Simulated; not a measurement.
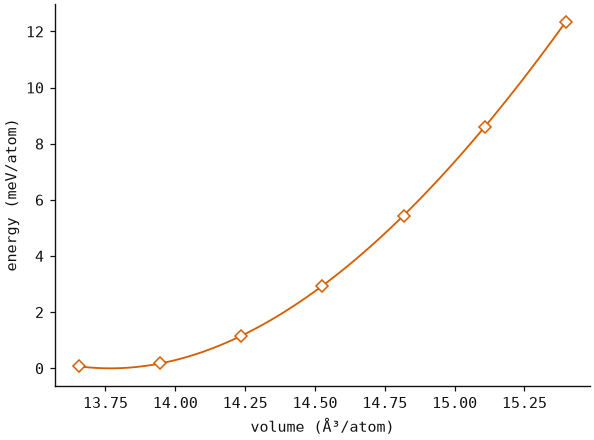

Plotted: energy against volume.

How it was computed, with an electronic-structure code: all-electron LAPW DFT, no spin polarisation; energies at scaled volumes of the given cell, shape and fractions fixed, counted from the fit's minimum, third-order Birch-Murnaghan fit. Level: r2SCAN.

Question: For which of these solids was it computed?
A. TaRu, Cmmm (No. 65)
B. Cu, Fm-3m (No. 225)
C. NaH, Fm-3m (No. 225)

Answer: C, NaH: energy from 0.07 meV/atom to 12.35 meV/atom, V0 13.77 Å³/atom, B0 24.5 GPa. The others give: Cu, energy from 0.34 meV/atom to 44.21 meV/atom, V0 11.43 Å³/atom, B0 162 GPa; TaRu, energy from 0.01 meV/atom to 74.25 meV/atom, V0 15.79 Å³/atom, B0 256 GPa.

For TaRu, limits of the calculation: the atomic fractions, and in a volume scan the shape, are frozen while scaling, which makes layered, chain and framework solids too stiff.

Run times: 3 timed runs behind this (r2SCAN equation of state) needed 12 s to 8.7 min of wall time each, on one thread of various AMD EPYC and Intel Xeon processors. The hosts were shared, so the times are rough. The program was a development build.
